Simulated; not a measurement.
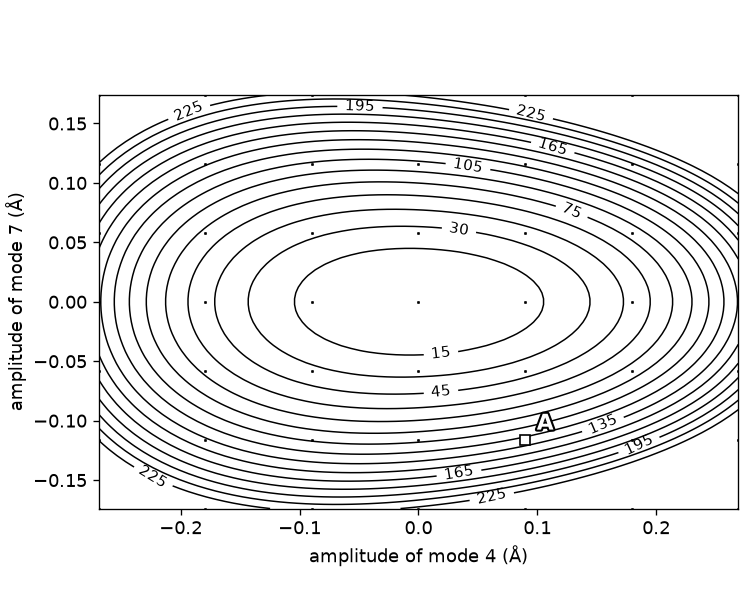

SnO2 (Pnnm, No. 58; 6 atoms in the cell). 
- The energy is mapped over two normal modes frozen in (zone-centre modes of the 6-atom cell of this scan).
- The first coordinate is: amplitude of mode 4 (103 cm⁻¹), largest displacement; the second: amplitude of mode 7 (224 cm⁻¹), largest displacement.
- Nothing is relaxed (the cell and all other modes fixed).
- The grid has 7 × 7 points; 37 points were computed and 12 follow by symmetry.
- Points are written as (first, second).
- All energies are given in meV per cell relative to the lowest grid point.
- These are results of an electronic-structure code, DFT LDA, scalar-relativistic, plane waves, PAW, not measurements. Settings: cutoff 520 eV, k-mesh 6×6×8 in the order of the run's cell vectors, gaussian smearing 0.05 eV, no spin polarisation.

In the figure: contour lines labelled in meV (none above 225), dots at the grid points, the point A. Between grid points the surface is interpolated.

Which way does the force act at A, and how strong is it?

Answer. A, at (0.09 Å, −0.116 Å), is not a stationary point. The computed force is 410 meV for each Å towards smaller values of the first coordinate and 2000 meV for each Å towards larger values of the second coordinate.

PAW datasets: the set soft_1.

Time and hardware: the run behind this (6 atoms in its input) needed 7.2 min of wall time on 2 threads of Intel Xeon Platinum 8375C (Ice Lake). The command was `dft run input.yaml --threads 2 --pin off --max-ram 4096MiB --backend cpu --events-out ev --progress --plain --runs-dir out`. The host was shared with other jobs. The program was a development build.
